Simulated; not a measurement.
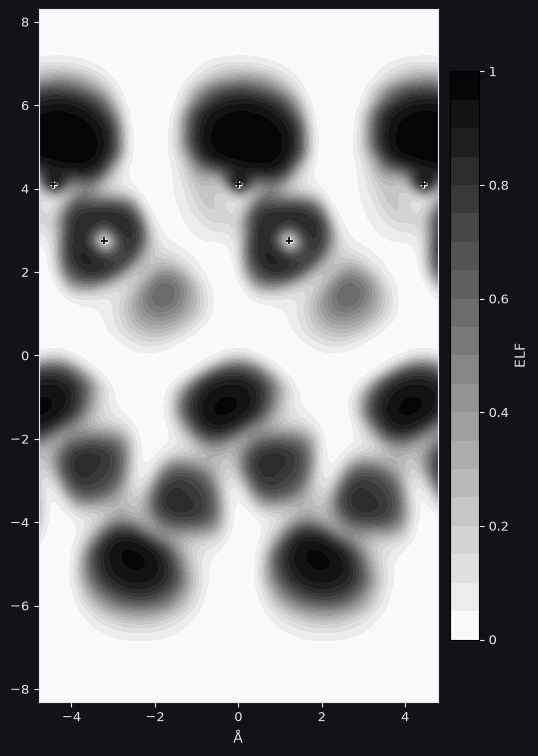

The ELF on a plane through atoms (crosses mark nuclei in the plane).

Level of theory: DFT PBE+D3(BJ), scalar-relativistic, plane waves, PAW.

Candidates:
A. ZrS₂ (slab), a = 3.65 Å, b = 3.65 Å, c = 31.84 Å, α = 90.00°, β = 90.00°, γ = 120.00°. PAW files of the earlier set (soft_1).
B. GaAs (slab), a = 4.02 Å, b = 4.02 Å, c = 18.68 Å, α = 90.00°, β = 90.00°, γ = 120.00°. PAW files of the earlier set (soft_1).
C. SiO (slab), a = 4.43 Å, b = 2.67 Å, c = 21.71 Å, α = 90.00°, β = 90.00°, γ = 90.00°. PAW files of the earlier set (soft_1).

Which candidate gave the map?

Answer. Candidate C: SiO on the (010) plane of the calculation cell, a cut from vacuum to vacuum, which holds Si and O. Si–O (1.83 Å): the ELF peaks at about 0.85 between the atoms (a polar covalent bond).

Timing: 3 timed runs behind this (inputs of 3 to 8 atoms) took 15 to 76 s of wall time each, on one thread of various Arm Neoverse and Intel Xeon processors. The hosts were shared with other jobs. The program was a development build.
